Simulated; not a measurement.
Consider SiC.

Input

```
crystal:
  lattice:
    - [4.348, 0.0, 0.0]
    - [0.0, 2.174, -2.174]
    - [0.0, 6.8755533906, 6.8755533906]
  atoms:
    - { symbol: Si, position: [0.0, 0.0, 0.8695141991] }
    - { symbol: Si, position: [0.5, 0.5, 0.079032373] }
    - { symbol: Si, position: [0.0, 0.0, 0.2371287382] }
    - { symbol: Si, position: [0.5, 0.5, 0.3952251034] }
    - { symbol: Si, position: [0.0, 0.0, 0.5533214687] }
    - { symbol: Si, position: [0.5, 0.5, 0.7114178339] }
    - { symbol: C, position: [0.75, 0.0, 0.3952251034] }
    - { symbol: C, position: [0.25, 0.5, 0.5533214687] }
    - { symbol: C, position: [0.75, 0.0, 0.7114178339] }
    - { symbol: C, position: [0.25, 0.5, 0.8695141991] }
    - { symbol: C, position: [0.75, 0.0, 0.079032373] }
    - { symbol: C, position: [0.25, 0.5, 0.2371287382] }
basis:
  ecutwfc: 500
kpoints:
  mp_grid: { grid: [6, 9, 3] }
hamiltonian:
  xc: r2scan
scf:
  occupations: { method: gaussian, width: 0.05 }
output:
  forces: true
  stress: true
  eigenvalues: true
  write_density: true
  write_potential: true
  elf: true
  volumetric_format: npy
```

Run with:

```sh
dft run input.yaml --threads 2 --pin off --max-ram 5120MiB --backend cpu --events-out ev --progress --plain --runs-dir out
```

Below, planes, directions and counts refer to the conventional cell (a = 3.07 Å, b = 9.72 Å, c = 4.35 Å, α = 90.00°, β = 90.00°, γ = 90.00°).

Space group Pmn2₁; not relaxed (largest force 2.0 eV/Å); computed pressure about −5 GPa in this cell.

Level of theory: DFT r2SCAN, scalar-relativistic, plane waves, PAW.

> Predict the valence pseudo-density and electron localisation function between the atoms.

Si–C (1.88 Å): the density is about 0.92 e/Å³ at the midpoint; the ELF peaks at about 0.95 between the atoms, as expected for localised, covalent bonding.

> Metal or insulator at this level of theory?

It is gapped, with a Kohn–Sham gap of 1.4 eV at the computed k-points, an upper bound to the gap of this method.

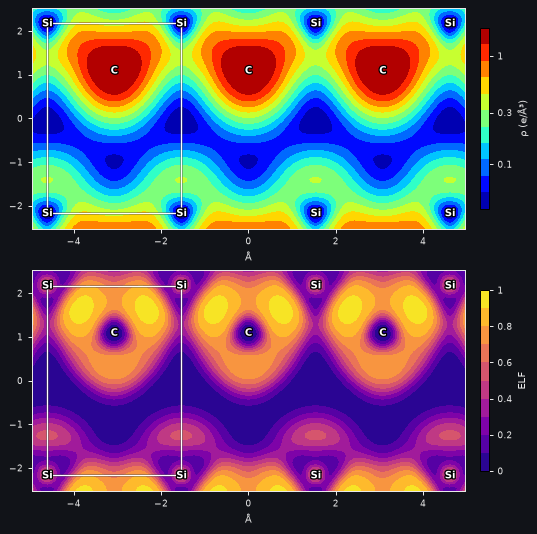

Computed valence pseudo-density and electron localisation function on the (010) plane of the conventional cell, in this order. 

Timing: the r2SCAN single point behind this (12 atoms in its input) took 12 s of wall time on 2 threads of virtual AMD Turin (Zen 5), with a peak memory of 0.67 GiB. The host was shared with other jobs. The program was a development build.
